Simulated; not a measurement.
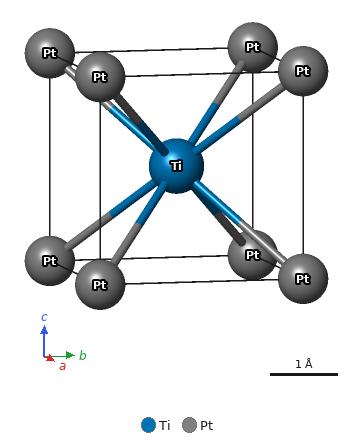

The input geometry (ball-and-stick view of the cell of the calculation, seen slightly off an axis). An atom can appear more than once, as a periodic image. Near neighbours in the periodic cell (some may lie outside the picture): Ti has 8 Pt at 2.72 Å; Pt has 8 Ti at 2.72 Å.

**Geometry relaxation, with input and output: TiPt**

System: TiPt (Pm-3m, 2 atoms in the cell).
Method: DFT PBEsol, scalar-relativistic, plane waves, PAW, no spin polarisation.

The structure derives from an entry of the Crystallography Open Database.

## Input file
```yaml
crystal:
  lattice:
    - [3.1371502474, 0.0, 0.0]
    - [0.0, 3.1371502474, 0.0]
    - [0.0, 0.0, 3.1371502474]
  atoms:
    - { symbol: Ti, position: [0.5, 0.5, 0.5] }
    - { symbol: Pt, position: [0.0, 0.0, 0.0] }
basis:
  ecutwfc: 420
kpoints:
  mp_grid: { grid: [14, 14, 14] }
hamiltonian:
  xc: pbesol
scf:
  occupations: { method: gaussian, width: 0.1 }
output:
  forces: true
  stress: true
  eigenvalues: true
  write_density: true
  write_potential: true
  elf: true
  volumetric_format: npy
relax:
  adjacent_minimum: "off"
  f_tol: 0.005
  max_steps: 80
  cell: { stress_tol: 0.05 }
```

Hardware: 2 threads of AMD EPYC (Zen 5), 16 GiB of memory available, shared host.

Launched with:
```bash
dft run input.yaml --threads 2 --pin off --max-ram 6144MiB --backend cpu --events-out ev --progress --plain --runs-dir out
```

## Output
```
Engine: dft, x86_64-unknown-linux-gnu
Pseudopotentials: kind: paw
Pseudopotential: Ti, paw, valence charge 12, recommended cutoff 420 eV (normal), Ti.paw
Pseudopotential: Pt, paw, valence charge 18, recommended cutoff 420 eV (normal), Pt.paw
Functional definition: PBEsol
  exchange = pbesol_x
  correlation = pbesol_c
Crystal: 2 atoms, lattice volume = 30.875 Å³
Basis set: ecut = 420 eV, 619 PW (Γ), exchange–correlation on 48×48×48 points (8 copies of the dense FFT grid, shifted against one another)
Bands: 19, of which v1, the nominal top of the filled ones, is band 15 counted from 1 (14 counted from 0)
Symmetry: 48 space group operations
Space group: Pm-3m (ITA 221), of the structure as read, at distance tolerance 3.1e-5 Å
k-points: 120 of 2744
Non-local potential: Ti, projectors of the file, l = 0: 3, l = 1: 2, l = 2: 3, l = 3: 1
Non-local potential: Pt, projectors of the file, l = 0: 3, l = 1: 2, l = 2: 2, l = 3: 1
PAW form: soft (Blöchl's): semilocal exchange-correlation on the pseudo side does not see the compensation charge
PAW frozen core: Ti, regenerated for the run's functional, and the local potential with it (the file was generated under x = pbe(κ = 0.804, μ = 0.2195149727645171), c = pbe(β = 0.06672455060314922))
PAW frozen core: Pt, regenerated for the run's functional, and the local potential with it (the file was generated under x = pbe(κ = 0.804, μ = 0.2195149727645171), c = pbe(β = 0.06672455060314922))
PAW one-centre angular grid: Ti, 590 points (default); XC on 64 Gauss nodes
PAW one-centre angular grid: Pt, 590 points (default); XC on 64 Gauss nodes
Initial density: superposition of atomic densities (neutral atoms: chi_scale 0, normalization atom), corrected by the library's trained network
Initial wavefunctions: pseudopotential atomic-orbital guess
Functional: x = pbesol(κ = 0.804, μ = 0.12345679012345678), c = pbesol(β = 0.046)
SCF iter   1: F=—  HF=-14859.299674 eV  |F-HF|=—  |Δ(HF+E_count)|=         —  Δρ=9.53e-3  dr2=2.42e-2  ethr=1.77e-3  ⟨swp⟩=4.3  Hψ=8898  notcnv=0
preconditioner: auto → none  [metal: Δε(μ)=0.025 eV  Ē_g=5.198 eV  σ=0.100 eV  W_gap=0.14  n_scr=6 (ndim 8)  ℏωp=25.0 eV  f_vac=0.000  D(μ)=2.88/eV (n_scr^D=32)  sad-step TF]
SCF iter   2: F=—  HF=-14859.294469 eV  |F-HF|=—  |Δ(HF+E_count)|=   5.20e-3  Δρ=4.60e-3  dr2=6.00e-3  ethr=8.06e-5  ⟨swp⟩=2.4  Hψ=4208  notcnv=0  defer=6
SCF iter   3: F=—  HF=-14859.292769 eV  |F-HF|=—  |Δ(HF+E_count)|=   1.70e-3  Δρ=3.50e-4  dr2=2.92e-5  ethr=2.00e-5  ⟨swp⟩=2.2  Hψ=3481  notcnv=0  defer=6
SCF iter   4: F=—  HF=-14859.292776 eV  |F-HF|=—  |Δ(HF+E_count)|=   7.60e-6  Δρ=1.09e-4  dr2=3.10e-6  ethr=9.74e-8  ⟨swp⟩=2.0  Hψ=3727  notcnv=0  defer=6
iter 5 did not close the SCF: its close was put off for the readings that it lacked (scf_convergence_deferred on its scf_iter line)
SCF iter   5: F=-14859.292776 eV  HF=-14859.292776 eV  |F-HF|=1.42e-9  |Δ(HF+E_count)|=   2.41e-7  Δρ=1.07e-5  dr2=3.10e-8  ethr=1.03e-8  ⟨swp⟩=2.0  Hψ=3747  notcnv=0  defer=6
SCF iter   6: F=-14859.292776 eV  HF=-14859.292776 eV  |F-HF|=0.00e0  |Δ(HF+E_count)|=   1.48e-8  Δρ=1.31e-6  dr2=1.89e-10  ethr=1.03e-10  ⟨swp⟩=4.7  Hψ=11628  notcnv=0
SCF 1 converged in 6 iterations: F = -14859.292776 eV  dr2 = 1.89e-10
  greatest PAW one-centre occupation: 1.000 electrons in one spin orbital (limit 2), on the Pt atom at site 1 (counted from 0), in its partial waves of l = 0
relax step   1: F+E_penalty+E_count = -14859.29277595 eV  Δ(F+E_penalty+E_count) = +0.000e0 eV  max|allowed force component| = 2.498e-30 eV/Å  Δτ_max = 0.0000 Å  P = +0.525 GPa  Ω = 30.875 Å³  (6 SCF iters, dr2 threshold 1.00e-7 eV, accepted)
Crystal: 2 atoms, lattice volume = 31.055 Å³
Initial density: handed on by an earlier stage of this run
Initial wavefunctions: those handed on with the density
iter 1 solved again at ethr=5.92e-6 eV; its pass at ethr=3.10e-3 eV (dr2=1.78e-3 eV) is discarded
SCF iter   1: F=—  HF=-14859.292892 eV  |F-HF|=—  |Δ(HF+E_count)|=         —  Δρ=1.78e-3  dr2=1.82e-3  ethr=5.92e-6  ⟨swp⟩=1.0  Hψ=9657  notcnv=0
preconditioner: auto → none  [metal: Δε(μ)=0.013 eV  Ē_g=5.120 eV  σ=0.100 eV  W_gap=0.07  n_scr=6 (ndim 8)  ℏωp=24.9 eV  f_vac=0.000  D(μ)=2.99/eV (n_scr^D=32)]
SCF iter   2: F=—  HF=-14859.292687 eV  |F-HF|=—  |Δ(HF+E_count)|=   2.04e-4  Δρ=6.46e-4  dr2=2.24e-4  ethr=5.92e-6  ⟨swp⟩=1.1  Hψ=2287  notcnv=0
SCF iter   3: F=—  HF=-14859.292659 eV  |F-HF|=—  |Δ(HF+E_count)|=   2.81e-5  Δρ=9.73e-5  dr2=4.66e-6  ethr=7.45e-7  ⟨swp⟩=1.7  Hψ=2514  notcnv=0
SCF iter   4: F=—  HF=-14859.292656 eV  |F-HF|=—  |Δ(HF+E_count)|=   3.00e-6  Δρ=2.16e-5  dr2=7.71e-8  ethr=1.55e-8  ⟨swp⟩=2.0  Hψ=2825  notcnv=0
iter 5 did not close the SCF: its close was put off for the readings that it lacked (scf_convergence_deferred on its scf_iter line)
SCF iter   5: F=-14859.292656 eV  HF=-14859.292656 eV  |F-HF|=2.81e-9  |Δ(HF+E_count)|=   6.89e-9  Δρ=3.29e-6  dr2=3.52e-9  ethr=2.57e-10  ⟨swp⟩=2.1  Hψ=3723  notcnv=0
SCF iter   6: F=-14859.292656 eV  HF=-14859.292656 eV  |F-HF|=3.44e-10  |Δ(HF+E_count)|=  3.15e-10  Δρ=1.02e-6  dr2=3.87e-10  ethr=1.17e-11  ⟨swp⟩=4.0  Hψ=11308  notcnv=0
SCF 2 converged in 6 iterations: F = -14859.292656 eV  dr2 = 3.87e-10
relax step   2: F+E_penalty+E_count = -14859.29265639 eV  Δ(F+E_penalty+E_count) = +1.196e-4 eV  max|allowed force component| = 1.022e-29 eV/Å  Δτ_max = 0.0000 Å  P = -0.651 GPa  Ω = 31.055 Å³  energy of the carried Pulay correction = -4.558e-5 eV  (6 SCF iters, dr2 threshold 2.00e-7 eV, rejected (line search))
Crystal: 2 atoms, lattice volume = 30.955 Å³
iter 1 solved again at ethr=1.84e-6 eV; its pass at ethr=3.10e-3 eV (dr2=5.52e-4 eV) is discarded
SCF iter   1: F=—  HF=-14859.292958 eV  |F-HF|=—  |Δ(HF+E_count)|=         —  Δρ=9.88e-4  dr2=5.57e-4  ethr=1.84e-6  ⟨swp⟩=1.0  Hψ=9549  notcnv=0
preconditioner: auto → none  [metal: Δε(μ)=0.014 eV  Ē_g=5.117 eV  σ=0.100 eV  W_gap=0.08  n_scr=6 (ndim 8)  ℏωp=25.0 eV  f_vac=0.000  D(μ)=2.97/eV (n_scr^D=32)]
SCF iter   2: F=—  HF=-14859.292897 eV  |F-HF|=—  |Δ(HF+E_count)|=   6.05e-5  Δρ=3.61e-4  dr2=6.97e-5  ethr=1.84e-6  ⟨swp⟩=1.0  Hψ=2285  notcnv=0
SCF iter   3: F=—  HF=-14859.292891 eV  |F-HF|=—  |Δ(HF+E_count)|=   6.52e-6  Δρ=5.53e-5  dr2=1.52e-6  ethr=2.32e-7  ⟨swp⟩=1.7  Hψ=2514  notcnv=0
SCF iter   4: F=—  HF=-14859.292886 eV  |F-HF|=—  |Δ(HF+E_count)|=   4.75e-6  Δρ=1.19e-5  dr2=2.30e-8  ethr=5.05e-9  ⟨swp⟩=2.0  Hψ=2824  notcnv=0
SCF iter   5: F=—  HF=-14859.292886 eV  |F-HF|=—  |Δ(HF+E_count)|=   1.98e-9  Δρ=1.77e-6  dr2=9.60e-10  ethr=7.67e-11  ⟨swp⟩=2.1  Hψ=3741  notcnv=0
SCF iter   6: F=—  HF=-14859.292886 eV  |F-HF|=—  |Δ(HF+E_count)|=  1.04e-10  Δρ=5.43e-7  dr2=1.04e-10  ethr=3.20e-12  ⟨swp⟩=2.0  Hψ=4067  notcnv=0
SCF iter   7: F=-14859.292886 eV  HF=-14859.292886 eV  |F-HF|=1.82e-12  |Δ(HF+E_count)|=  1.82e-11  Δρ=1.33e-7  dr2=6.12e-12  ethr=1.00e-12  ⟨swp⟩=5.0  Hψ=8927  notcnv=0
SCF 3 converged in 7 iterations: F = -14859.292886 eV  dr2 = 6.12e-12
relax step   3: F+E_penalty+E_count = -14859.29288583 eV  Δ(F+E_penalty+E_count) = -1.099e-4 eV  max|allowed force component| = 1.341e-29 eV/Å  Δτ_max = 0.0000 Å  P = -0.003 GPa  Ω = 30.955 Å³  energy of the carried Pulay correction = -2.032e-5 eV  (7 SCF iters, accepted)
Initial wavefunctions: pseudopotential atomic-orbital guess (no wavefunctions were taken with the density)
iter 1 solved again at ethr=7.61e-9 eV; its pass at ethr=3.10e-3 eV (dr2=2.28e-6 eV) is discarded
SCF iter   1: F=—  HF=-14859.292901 eV  |F-HF|=—  |Δ(HF+E_count)|=         —  Δρ=6.39e-5  dr2=2.72e-8  ethr=7.61e-9  ⟨swp⟩=3.4  Hψ=16058  notcnv=0
preconditioner: auto → none  [metal: Δε(μ)=0.013 eV  Ē_g=5.125 eV  σ=0.100 eV  W_gap=0.08  n_scr=6 (ndim 8)  ℏωp=25.0 eV  f_vac=0.000  D(μ)=2.97/eV (n_scr^D=32)]
SCF iter   2: F=—  HF=-14859.292905 eV  |F-HF|=—  |Δ(HF+E_count)|=   4.43e-6  Δρ=3.19e-5  dr2=6.71e-9  ethr=9.06e-11  ⟨swp⟩=1.9  Hψ=3206  notcnv=0
SCF iter   3: F=—  HF=-14859.292905 eV  |F-HF|=—  |Δ(HF+E_count)|=   6.85e-8  Δρ=7.29e-7  dr2=1.21e-10  ethr=2.24e-11  ⟨swp⟩=1.0  Hψ=2280  notcnv=0
iter 4 did not close the SCF: its close was put off for the readings that it lacked (scf_convergence_deferred on its scf_iter line)
SCF iter   4: F=-14859.292905 eV  HF=-14859.292905 eV  |F-HF|=0.00e0  |Δ(HF+E_count)|=  1.46e-11  Δρ=1.18e-7  dr2=1.04e-12  ethr=1.00e-12  ⟨swp⟩=2.2  Hψ=3187  notcnv=0
iter 5 did not close the SCF: its close was put off for the readings that it lacked (scf_convergence_deferred on its scf_iter line)
SCF iter   5: F=-14859.292905 eV  HF=-14859.292905 eV  |F-HF|=0.00e0  |Δ(HF+E_count)|=    0.00e0  Δρ=2.90e-8  dr2=8.68e-14  ethr=1.00e-12  ⟨swp⟩=1.0  Hψ=2280  notcnv=0
iter 6 did not close the SCF: its close was put off for the readings that it lacked (scf_convergence_deferred on its scf_iter line)
SCF iter   6: F=-14859.292905 eV  HF=-14859.292905 eV  |F-HF|=1.82e-12  |Δ(HF+E_count)|=  5.46e-12  Δρ=4.85e-9  dr2=4.69e-15  ethr=1.00e-12  ⟨swp⟩=1.0  Hψ=2280  notcnv=0
iter 7 did not close the SCF: its close was put off for the readings that it lacked (scf_convergence_deferred on its scf_iter line)
SCF iter   7: F=-14859.292905 eV  HF=-14859.292905 eV  |F-HF|=0.00e0  |Δ(HF+E_count)|=    0.00e0  Δρ=7.99e-10  dr2=9.62e-17  ethr=1.00e-12  ⟨swp⟩=1.0  Hψ=2280  notcnv=0
SCF iter   8: F=-14859.292905 eV  HF=-14859.292905 eV  |F-HF|=7.28e-12  |Δ(HF+E_count)|=  1.82e-12  Δρ=1.54e-10  dr2=6.54e-18  ethr=1.00e-12  ⟨swp⟩=1.1  Hψ=5052  notcnv=0
SCF 4 converged in 8 iterations: F = -14859.292905 eV  dr2 = 6.54e-18
relax step   4: F+E_penalty+E_count = -14859.29290529 eV  Δ(F+E_penalty+E_count) = -1.946e-5 eV  max|allowed force component| = 2.235e-29 eV/Å  Δτ_max = 0.0000 Å  P = -0.003 GPa  Ω = 30.955 Å³  stress off target by 3.38e-3 GPa  SCF on the basis re-selected at this cell (its energy is not comparable with the rows above)  (8 SCF iters)
```

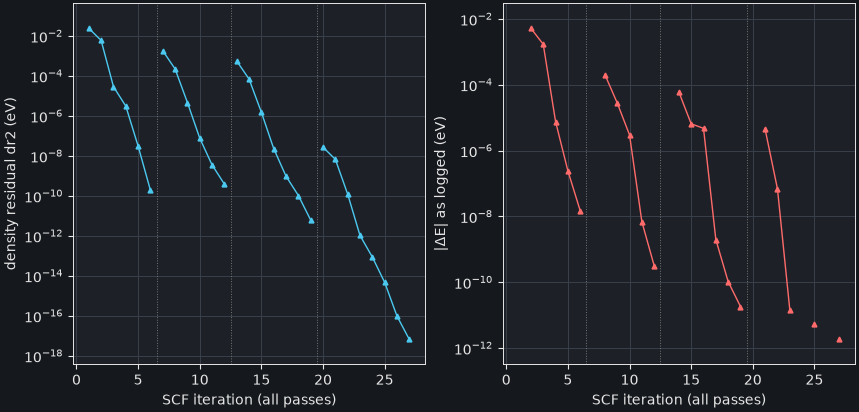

Convergence of the self-consistent field: density residual dr2 and size of the energy change against the SCF iteration. The dotted lines part the SCF passes of the relaxation: geometry steps, rejected trials and re-solves on a re-selected basis. The passes take 6, 6, 7 and 8 iterations.

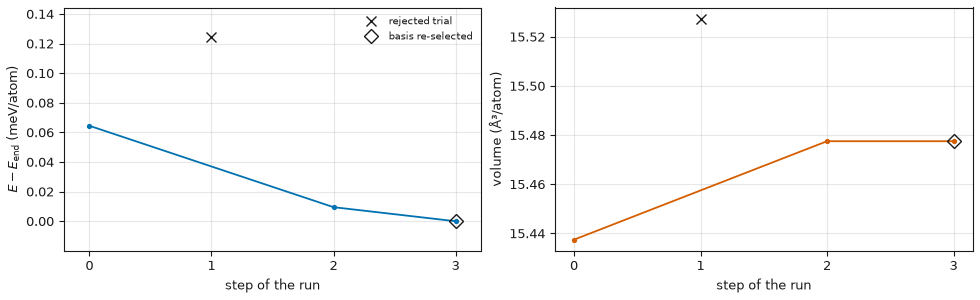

Progress of the relaxation, step by step (the first geometry is step 0 here and step 1 in the log). No atom moves by more than 0.005 Å relative to the cell. The volume changes by +0.3 %, with a = b = c 3.137 → 3.140 Å (+0.1 %). The space group stays Pm-3m (No. 221). The energy falls by 0.1 meV per atom in 2 geometry steps. All forces vanish by symmetry, so only the cell relaxes. The pressure goes from 0.53 to 0.00 GPa. The line search rejected the trial step at point 1 (counted from 0) and went back. A last SCF at the same geometry on a re-selected plane-wave basis shifts the energy by next to nothing (0.0 meV per atom).

```
basis re-selected at this cell: Δ(F+E_penalty+E_count) = -1.946e-5 eV, ΔP = -0.000 GPa vs the last step (what re-selecting the basis moved, of the pressure what is left beyond the Pulay correction that the steps carried, after the strain that the cell walked since its last selection, with what the two solves' SCF thresholds leave and, on support functions, any second-order correction that the steps lacked; it is no measure of the basis error at this ecutwfc). This SCF's stress stands 3.38e-3 GPa from its target on what of the cell is left free (relax.cell.stress_tol is 5.00e-2 GPa) and its largest allowed force component is 2.24e-29 eV/Å (relax.f_tol is 5.00e-3 eV/Å): within both
SCF converged after 8 iterations
Free energy (F): -14859.292905 eV
Harris-Foulkes:  -14859.292905 eV  (|F-HF|=7.28e-12)
Internal energy: -14859.278051 eV  (E = F + TS)
E sigma→0 (E₀):  -14859.285478 eV
Entropy (-TS):   -0.014855 eV (-7.427 meV/atom)
Fermi energy:    19.364946 eV
--- Per-component energies (eV) ---
  E_band       = -305.592612
  E_kinetic    = 911.789866
  E_local      = -2350.832896  (includes V_loc(G=0)·N_el)
  E_nonlocal   = 210.258294
  E_hartree    = 905.509808
  E_xc         = -358.718578
  E_vxc        = -426.113305  (∫ρ·V_xc dr)
  E_paw        = -10338.495312  (= ΣΔE_a)
  E_vpaw       = -461.714481  (= ΣTr[D̂ρ^β])
  E_aug_tail   = 0.000294  (compensation charges beyond the density's cutoff)
  E_ewald      = -3839.215893
  E_core_change = 0.426365  (= ΣΔE_core)
  E_smearing   = -0.014855  (= −TS)
  E_closure    = -0.000000  (closes the sum)
  Σ components = -14859.292905   (vs F -14859.292905, Δ=0.00e0)
--- Forces (eV/Å), atoms counted from 1 ---
  atom   1  Ti    -0.00000000    -0.00000000     0.00000000
  atom   2  Pt     0.00000000    -0.00000000     0.00000000
  max |Σ_I F_I| component: 5.63e-29 eV/Å
--- Stress (GPa, compression-positive) ---
       -0.003380      -0.000000       0.000000
       -0.000000      -0.003380       0.000000
        0.000000       0.000000      -0.003380
  P = ⅓ Tr σ = -0.0034 GPa (-0.034 kbar)
--- Band table (eV; the first three rows and the last of 120) ---
  k-point 0: bands = ["-79.6302", "-37.9533", "-33.7864", "-33.7864", "-33.7864", "-14.2148", "-14.2148", "-14.2148", "10.3786", "13.3961", "13.3961", "16.2185", "16.2185", "16.2185", "20.0169", "20.0169", "21.7231", "21.7231", "21.7231"]
  k-point 1: bands = ["-79.6301", "-37.9528", "-33.7889", "-33.7861", "-33.7861", "-14.2248", "-14.2145", "-14.2145", "10.4800", "13.4363", "13.4639", "16.1960", "16.1960", "16.2435", "19.9382", "20.0433", "21.5463", "21.5463", "21.6800"]
  k-point 2: bands = ["-79.6298", "-37.9514", "-33.7959", "-33.7853", "-33.7853", "-14.2527", "-14.2136", "-14.2136", "10.7762", "13.5535", "13.6599", "16.1340", "16.1340", "16.3152", "19.7141", "20.1070", "21.1208", "21.1208", "21.5577"]
  k-point 119: bands = ["-79.6252", "-37.9031", "-33.8361", "-33.8361", "-33.8361", "-14.3693", "-14.3693", "-14.3693", "14.3962", "14.3962", "14.3962", "17.2532", "17.2532", "17.2532", "17.8894", "17.8894", "21.6958", "21.6958", "23.4618"]
--- Relaxed structure (3 steps of the walk, 2 accepted, 1 SCFs on fresh bases) ---
  F+E_penalty+E_count = -14859.29290529 eV   max|allowed force component| = 2.235e-29 eV/Å   (the final SCF, on the basis selected at the relaxed cell)
  cell:  # Å, volume = 30.9550 Å³
    - [3.1398605282900665, 2.9089566868348873e-35, 0.0]
    - [2.9089566868348873e-35, 3.1398605282900665, 0.0]
    - [0.0, 0.0, 3.1398605282900665]
  atoms:
    - { symbol: Ti, position: [0.49999999999999994, 0.49999999999999994, 0.49999999999999994] }
    - { symbol: Pt, position: [-4.798307272568423e-48, 0.0, 0.0] }
```

## Trajectory as extended XYZ (Å, eV, eV/Å), 4 frames, from step=1 to step=4
```
2
Lattice="3.1372 0.0000 0.0000 0.0000 3.1372 0.0000 0.0000 0.0000 3.1372" Properties=species:S:1:pos:R:3:forces:R:3 step=1 energy=-14859.29278 pressure_GPa=0.53
Ti    1.5686    1.5686    1.5686    0.0000   0.0000   0.0000
Pt    0.0000    0.0000    0.0000    0.0000   0.0000   0.0000
2
Lattice="3.1432 0.0000 0.0000 0.0000 3.1432 0.0000 0.0000 0.0000 3.1432" Properties=species:S:1:pos:R:3:forces:R:3 step=2 energy=-14859.29266 pressure_GPa=-0.65 accepted=F
Ti    1.5716    1.5716    1.5716    0.0000   0.0000   0.0000
Pt    0.0000    0.0000    0.0000    0.0000   0.0000   0.0000
2
Lattice="3.1399 0.0000 0.0000 0.0000 3.1399 0.0000 0.0000 0.0000 3.1399" Properties=species:S:1:pos:R:3:forces:R:3 step=3 energy=-14859.29289 pressure_GPa=-0.00
Ti    1.5699    1.5699    1.5699    0.0000   0.0000   0.0000
Pt    0.0000    0.0000    0.0000    0.0000   0.0000   0.0000
2
Lattice="3.1399 0.0000 0.0000 0.0000 3.1399 0.0000 0.0000 0.0000 3.1399" Properties=species:S:1:pos:R:3:forces:R:3 step=4 energy=-14859.29291 pressure_GPa=-0.00
Ti    1.5699    1.5699    1.5699    0.0000   0.0000   0.0000
Pt    0.0000    0.0000    0.0000    0.0000   0.0000   0.0000
```

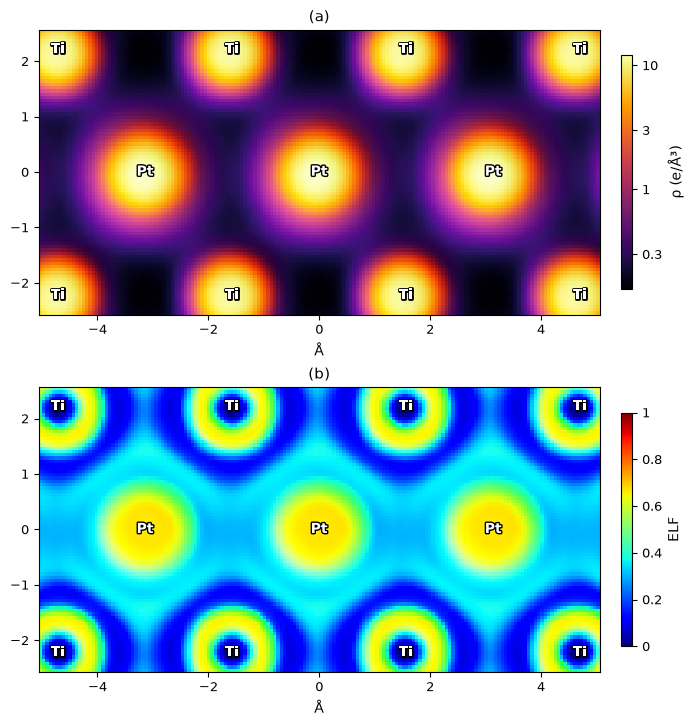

(a) valence pseudo-density; (b) ELF on the (011) plane of the conventional cell. Ti–Pt (2.72 Å): ρ at the midpoint is about 0.33 e/Å³, with its minimum of 0.3 e/Å³ about 1.2 Å from Ti; the ELF is about 0.35 at the midpoint; no shared electron pair. Away from the nuclei the density in this plane falls to 0.16 e/Å³ at its lowest. The strong features right at Ti and Pt lie inside the PAW spheres (semicore, d or f shells) and say nothing about bonding. Core electrons are frozen (PAW), so the fields are smoothed inside the atomic spheres.

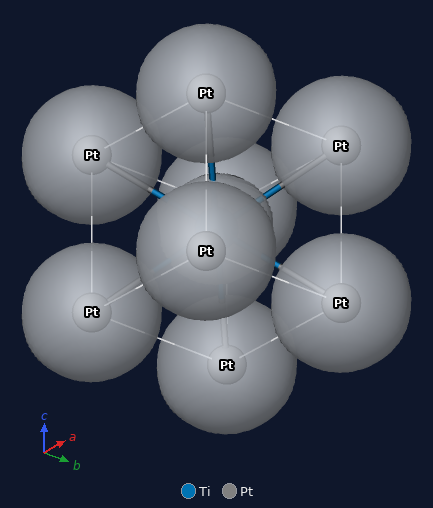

Isosurface of the valence charge density (pseudo) at 0.4 e/Å³ (grey), seen at an oblique angle. Sticks mark near contacts. The outline is the cell set on symmetry axes. At this value the density breaks into separate islands; it holds about 85 % of the electrons treated as valence (semicore included). It is pinched off along the Ti–Pt (2.72 Å) contacts. On the grid the lowest density along these lines, outside the cores, is 0.3 e/Å³ (Ti–Pt, 2.72 Å).

## Summary

```csv
quantity,value
outcome,converged
space group (tolerance 0.01 Å),Pm-3m (221)
electrons treated,30
free energy,−14859.2929 eV
Fermi energy,19.365 eV
gap on the k-point mesh,none (metallic)
pressure,0.00 GPa
final volume,30.96 Å³
largest force (length of the vector) at the end,under 0.001 eV/Å
final cell,"a = 3.140 Å, b = 3.140 Å, c = 3.140 Å, α = 90.00°, β = 90.00°, γ = 90.00°"
wall time,3.2 s (CPU time 6 s)
peak memory,0.46 GiB
```

## Notes

Spin–orbit coupling is left out, which matters for Pt.
